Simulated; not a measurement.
**Two runs on GeSi₇**

System: GeSi₇ (P-43m, 8 atoms in the cell).
Method of run A: DFT PBE, scalar-relativistic, plane waves, PAW, no spin polarisation.

The structure derives from a Materials Project entry. Text and figures count atoms from 1; the logs count them from 0 in places.

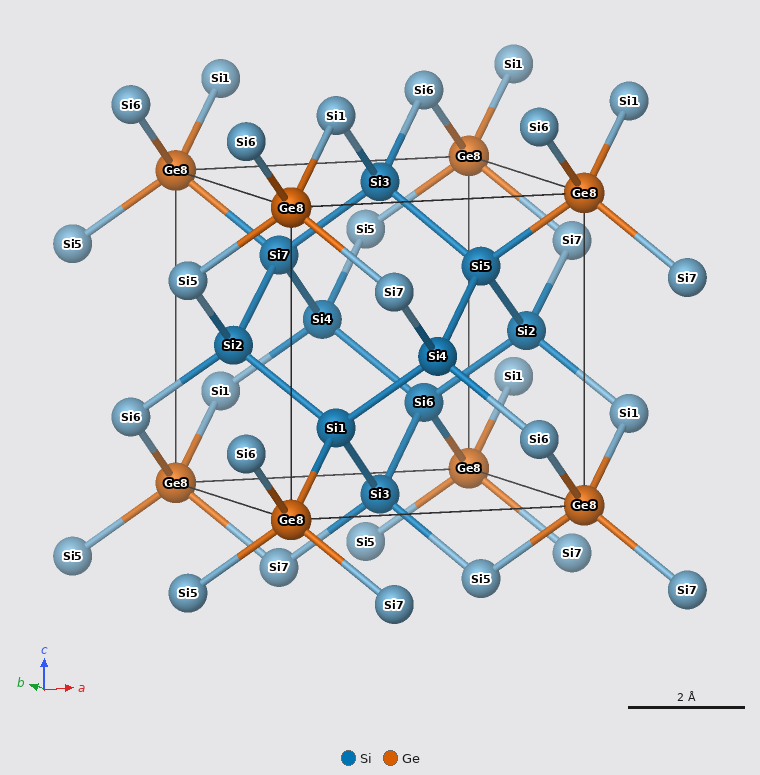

**Figure 1.** The structure as given in the input (ball-and-stick view of the cell of the calculation, seen slightly off an axis; neighbours outside the cell are drawn fainter; atoms are numbered from 1 in the order of the input). Near neighbours in the crystal (not all of them lie inside the picture): Si has 1 Ge at 2.39 Å and 3 Si at 2.36 Å; Si has 4 Si at 2.36 Å; Ge has 4 Si at 2.39 Å.

## The input, run A
```yaml
crystal:
  lattice:
    - [5.46539507, 0.0, 0.0]
    - [0.0, 5.46539507, 0.0]
    - [0.0, 0.0, 5.46539507]
  atoms:
    - { symbol: Si, position: [0.25261521, 0.25261521, 0.25261521] }
    - { symbol: Si, position: [0.0, 0.5, 0.5] }
    - { symbol: Si, position: [0.5, 0.5, 0.0] }
    - { symbol: Si, position: [0.5, 0.0, 0.5] }
    - { symbol: Si, position: [0.74738479, 0.25261521, 0.74738479] }
    - { symbol: Si, position: [0.74738479, 0.74738479, 0.25261521] }
    - { symbol: Si, position: [0.25261521, 0.74738479, 0.74738479] }
    - { symbol: Ge, position: [0.0, 0.0, 0.0] }
basis:
  ecutwfc: 500
  fft_grid_basis: typed
kpoints:
  mp_grid: { grid: [6, 6, 6] }
hamiltonian:
  xc: pbe
scf:
  occupations: { method: gaussian, width: 0.05 }
output:
  forces: true
  stress: true
  eigenvalues: true
  bader: true
  write_density: true
  volumetric_format: npy
  elf: true
```

Launched with:
```bash
dft run input.yaml --threads 2 --pin off --max-ram 4096MiB --backend cpu --events-out ev --progress --plain --runs-dir out
```

Hardware: 2 threads of Intel Xeon @ 2.50GHz (Skylake/Cascade Lake), 32 GiB of memory available, shared host.

## Output, shortened to warnings, some set-up lines, iterations and results (run A)
```
Basis set: ecut = 500 eV, 4139 PW (Γ), exchange–correlation on 80×80×80 points (8 copies of the dense FFT grid, shifted against one another)
Symmetry: 24 space group operations
k-points: 20 of 216 (time reversal used)
Initial density: superposition of atomic densities (neutral atoms: chi_scale 0, normalization atom), corrected by the library's trained network
[...]
SCF iter   1: F=—  HF=-8745.577086 eV  |F-HF|=—  |Δ(HF+E_count)|=         —  Δρ=1.14e-3  dr2=1.54e-3  ethr=1.77e-3  ⟨swp⟩=8.0  Hψ=3043  notcnv=0  defer=1
SCF iter   2: F=—  HF=-8745.577282 eV  |F-HF|=—  |Δ(HF+E_count)|=   1.96e-4  Δρ=6.97e-4  dr2=5.51e-4  ethr=3.66e-6  ⟨swp⟩=2.0  Hψ=1157  notcnv=0  defer=2
SCF iter   3: F=—  HF=-8745.577432 eV  |F-HF|=—  |Δ(HF+E_count)|=   1.50e-4  Δρ=2.82e-4  dr2=1.18e-4  ethr=1.31e-6  ⟨swp⟩=2.5  Hψ=924  notcnv=0  defer=2
SCF iter   4: F=—  HF=-8745.577438 eV  |F-HF|=—  |Δ(HF+E_count)|=   5.97e-6  Δρ=1.05e-4  dr2=1.46e-5  ethr=2.81e-7  ⟨swp⟩=3.0  Hψ=939  notcnv=0  defer=2
SCF iter   5: F=—  HF=-8745.577439 eV  |F-HF|=—  |Δ(HF+E_count)|=   8.59e-7  Δρ=2.81e-5  dr2=1.29e-6  ethr=3.49e-8  ⟨swp⟩=2.0  Hψ=931  notcnv=0  defer=2
SCF iter   6: F=-8745.577440 eV  HF=-8745.577440 eV  |F-HF|=4.65e-8  |Δ(HF+E_count)|=   1.13e-6  Δρ=7.13e-6  dr2=4.66e-8  ethr=2.38e-10  ⟨swp⟩=7.2  Hψ=2905  notcnv=0
SCF 1 converged in 6 iterations: F = -8745.577440 eV  dr2 = 4.66e-8
SCF converged after 6 iterations
Free energy (F): -8745.577440 eV
Harris-Foulkes:  -8745.577440 eV  (|F-HF|=4.65e-8)
Internal energy: -8745.577440 eV  (E = F + TS)
E sigma→0 (E₀):  -8745.577440 eV
Fermi energy:    6.716477 eV
--- Per-component energies (eV) ---
  E_band       = -131.445606
  E_kinetic    = 393.910261
  E_local      = -3219.421875  (includes V_loc(G=0)·N_el)
  E_nonlocal   = 601.008559
  E_hartree    = 1408.267579
  E_xc         = -461.902599
  E_vxc        = -391.863680  (∫ρ·V_xc dr)
  E_paw        = -5610.036949  (= ΣΔE_a)
  E_vpaw       = -331.627159  (= ΣTr[D̂ρ^β])
  E_aug_tail   = 0.000036  (compensation charges beyond the density's cutoff)
  E_ewald      = -1857.402452
  E_smearing   = -0.000000  (= −TS)
  E_closure    = 0.000000  (closes the sum)
  Σ components = -8745.577440   (vs F -8745.577440, Δ=0.00e0)
--- Forces (eV/Å), atoms counted from 1 ---
  atom   1  Si     0.02774401     0.02774401     0.02774401
  atom   2  Si    -0.00000000    -0.00000000     0.00000000
  atom   3  Si    -0.00000000     0.00000000    -0.00000000
  atom   4  Si    -0.00000000     0.00000000    -0.00000000
  atom   5  Si    -0.02774401     0.02774401    -0.02774401
  atom   6  Si    -0.02774401    -0.02774401     0.02774401
  atom   7  Si     0.02774401    -0.02774401    -0.02774401
  atom   8  Ge    -0.00000000    -0.00000000     0.00000000
  max |Σ_I F_I| component: 8.56e-17 eV/Å
--- Stress (GPa, compression-positive) ---
        1.724694       0.000000       0.000000
       -0.000000       1.724694      -0.000000
        0.000000      -0.000000       1.724694
  P = ⅓ Tr σ = 1.7247 GPa (17.247 kbar)
--- Bader charges: 8 sites ---
  site symbol  charge [e]  shift [e]
     0     Si      0.0666     0.0016
     1     Si      0.0155     0.0019
     2     Si      0.0155     0.0019
     3     Si      0.0155     0.0019
     4     Si      0.0666     0.0016
     5     Si      0.0666     0.0016
     6     Si      0.0666     0.0016
     7     Ge     -0.3129     0.0004
  estimated error of the sums over rays = 5.8e-4 e
```

Run B used a changed input.

## The two runs side by side

| quantity | run A | run B |
| --- | --- | --- |
| outcome | converged | converged |
| free energy per atom (eV) | −1093.1972 | −1097.0425 |
| gap on the mesh (eV) | 0.40 | 0.58 |
| pressure (GPa) | 1.72 | 0.16 |
| largest force (eV/Å) | 0.048 | 0.028 |
| SCF iterations | 6 | 6 |
| irreducible k-points | 20 | 20 |
| plane waves at Γ | 4139 | 4139 |
| wall time (shared host) | 98 s | 1.8 min |

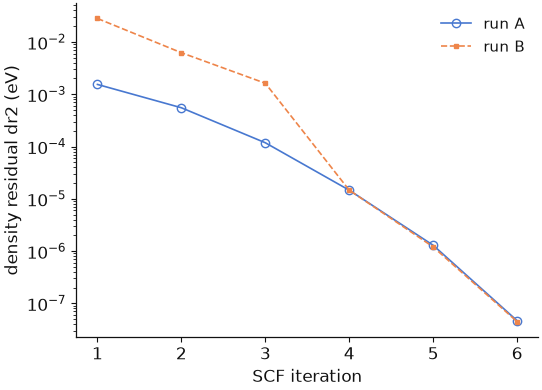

**Figure 2.** Convergence of the two runs: density residual dr2 against the SCF iteration. Run A takes 6 iterations in all, and run B takes 6.

What was changed in the input?

The change (lines with − go, lines with + come):
```diff
-  xc: pbe
+  xc: r2scan
-  elf: true
```

The total energies belong to different methods, so their difference says nothing on which is more stable or more accurate. The gap on the mesh goes from 0.40 to 0.58 eV. The pressure goes from 1.72 to 0.16 GPa. The functional changes from PBE to r2SCAN. The number of SCF iterations is the same.

## Output, shortened to warnings, some set-up lines, iterations and results (run B)
```
Basis set: ecut = 500 eV, 4139 PW (Γ), exchange–correlation on 160×160×160 points (64 copies of the dense FFT grid, shifted against one another)
Symmetry: 24 space group operations
k-points: 20 of 216 (time reversal used)
Initial density: superposition of atomic densities (neutral atoms: chi_scale 0, normalization atom), corrected by the library's trained network
[...]
SCF iter   1: F=—  HF=-8776.287929 eV  |F-HF|=—  |Δ(HF+E_count)|=         —  Δρ=3.97e-3  dr2=2.81e-2  dr2_τ=4.45e-2  ethr=1.77e-3  ⟨swp⟩=8.1  Hψ=3068  notcnv=0  defer=1
SCF iter   2: F=—  HF=-8776.341391 eV  |F-HF|=—  |Δ(HF+E_count)|=   5.35e-2  Δρ=2.11e-3  dr2=6.22e-3  dr2_τ=4.07e-5  ethr=6.70e-5  ⟨swp⟩=2.1  Hψ=1261  notcnv=0  defer=62
SCF iter   3: F=—  HF=-8776.340377 eV  |F-HF|=—  |Δ(HF+E_count)|=   1.01e-3  Δρ=1.13e-3  dr2=1.62e-3  dr2_τ=1.37e-5  ethr=1.48e-5  ⟨swp⟩=2.0  Hψ=618  notcnv=0  defer=42
SCF iter   4: F=—  HF=-8776.340046 eV  |F-HF|=—  |Δ(HF+E_count)|=   3.31e-4  Δρ=1.06e-4  dr2=1.46e-5  dr2_τ=2.88e-7  ethr=3.86e-6  ⟨swp⟩=2.4  Hψ=737  notcnv=0  defer=42
SCF iter   5: F=—  HF=-8776.340049 eV  |F-HF|=—  |Δ(HF+E_count)|=   2.73e-6  Δρ=2.59e-5  dr2=1.20e-6  dr2_τ=9.64e-9  ethr=3.48e-8  ⟨swp⟩=2.0  Hψ=924  notcnv=0  defer=42
SCF iter   6: F=-8776.340050 eV  HF=-8776.340050 eV  |F-HF|=5.85e-9  |Δ(HF+E_count)|=   3.44e-7  Δρ=4.37e-6  dr2=4.46e-8  dr2_τ=4.97e-10  ethr=2.38e-10  ⟨swp⟩=9.9  Hψ=2896  …
SCF 1 converged in 6 iterations: F = -8776.340050 eV  dr2 = 4.46e-8
SCF converged after 6 iterations
Free energy (F): -8776.340050 eV
Harris-Foulkes:  -8776.340050 eV  (|F-HF|=5.85e-9)
Internal energy: -8776.340050 eV  (E = F + TS)
E sigma→0 (E₀):  -8776.340050 eV
Fermi energy:    6.715482 eV
--- Per-component energies (eV) ---
  E_band       = -148.488046
  E_kinetic    = 394.179983
  E_local      = -3216.791038  (includes V_loc(G=0)·N_el)
  E_nonlocal   = 595.340968
  E_hartree    = 1410.834665
  E_xc         = -429.859323
  E_vxc        = -416.414998  (∫ρ·V_xc dr)
  E_paw        = -5671.022092  (= ΣΔE_a)
  E_vpaw       = -343.911021  (= ΣTr[D̂ρ^β])
  E_aug_tail   = 0.000036  (compensation charges beyond the density's cutoff)
  E_vtau       = 17.439841  (kinetic-family band-sum trace: ∫τ·v_τ [+ j·A + Jᵃ·Aᵃ] dr)
  E_ewald      = -1857.402452
  E_core_change = -1.620797  (= ΣΔE_core)
  E_smearing   = -0.000000  (= −TS)
  E_closure    = 0.000000  (closes the sum)
  Σ components = -8776.340050   (vs F -8776.340050, Δ=0.00e0)
--- Forces (eV/Å), atoms counted from 1 ---
  atom   1  Si    -0.01632782    -0.01632782    -0.01632782
  atom   2  Si    -0.00000000     0.00000000     0.00000000
  atom   3  Si    -0.00000000    -0.00000000    -0.00000000
  atom   4  Si    -0.00000000    -0.00000000    -0.00000000
  atom   5  Si     0.01632782    -0.01632782     0.01632782
  atom   6  Si     0.01632782     0.01632782    -0.01632782
  atom   7  Si    -0.01632782     0.01632782     0.01632782
  atom   8  Ge    -0.00000000    -0.00000000     0.00000000
  max |Σ_I F_I| component: 7.29e-17 eV/Å
--- Stress (GPa, compression-positive) ---
        0.161993      -0.000000      -0.000000
       -0.000000       0.161993      -0.000000
        0.000000      -0.000000       0.161993
  P = ⅓ Tr σ = 0.1620 GPa (1.620 kbar)
--- Bader charges: 8 sites ---
  site symbol  charge [e]  shift [e]
     0     Si      0.0831     0.0020
     1     Si      0.0226     0.0032
     2     Si      0.0226     0.0032
     3     Si      0.0226     0.0032
     4     Si      0.0831     0.0020
     5     Si      0.0831     0.0020
     6     Si      0.0831     0.0020
     7     Ge     -0.4001     0.0014
  estimated error of the sums over rays = 6.1e-4 e
```
